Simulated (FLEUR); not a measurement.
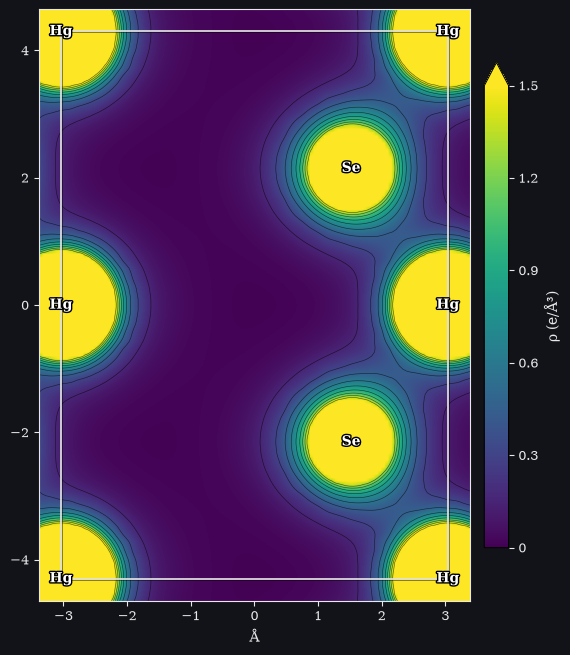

Figure. HgSe. Total electron density on the (101) plane of the conventional cell.

Space group F-43m.

Method: FLEUR Kohn-Sham DFT of a periodic cell, WC, spin-orbit coupling, all-electron in FLEUR.

The calculation treats all electrons.

Q: Read the bonding off the picture.

A: The section cuts through Hg and Se sites.
Hg–Se (2.63 Å): the density is about 0.43 e/Å³ at the midpoint.
Between the atoms the lowest density in this plane is 0.01 e/Å³.

The WC band structure with spin-orbit coupling behind this (2 atoms in its input) needed 5.2 min on one thread of Intel Xeon 6975P-C (Granite Rapids). The host was shared, so the time is rough.
